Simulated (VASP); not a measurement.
System: FeSi2.

```
Fe Si
1.0
     2.68400    0.00000    0.00000
     0.00000    2.68400    0.00000
     0.00000    0.00000    5.12800
Fe Si
1 2
Direct
  0.98344 0.99065 0.99585
  0.51457 0.50864 0.73336
  0.48950 0.48977 0.26766
```

Space group P1; changed on purpose from its base cell (atoms moved at random by about 0.05 A); not relaxed (largest force 1.3 eV/Å); computed pressure about 5 GPa in this cell; spin-polarised.

All numbers below come from VASP 6.6.1, Kohn-Sham DFT of a periodic cell, PBE, VASP PAW PBE potentials, recommended.

Predict the valence pseudo-density between the atoms.

Answer. Fe–Si (2.25 Å): ρ is about 0.52 e/Å³ halfway.
Si–Si (2.39 Å): ρ at the midpoint is about 0.56 e/Å³.
Fe–Si (2.36 Å): ρ at the midpoint is about 0.44 e/Å³.
Fe–Si (2.40 Å): ρ is about 0.42 e/Å³ halfway.

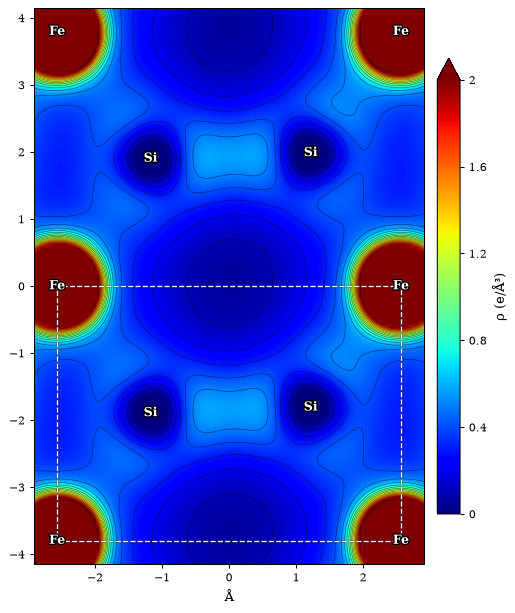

Computed valence pseudo-density on the (11̄0) plane of the conventional cell. 

Run time: the PBE single point behind this (3 atoms in its input) took 6 min of wall time on one MPI rank of Intel Xeon Platinum 8488C (Sapphire Rapids). Command: `mpirun -np 1 vasp_std > vasp.out`. The host was shared, so the time is rough.
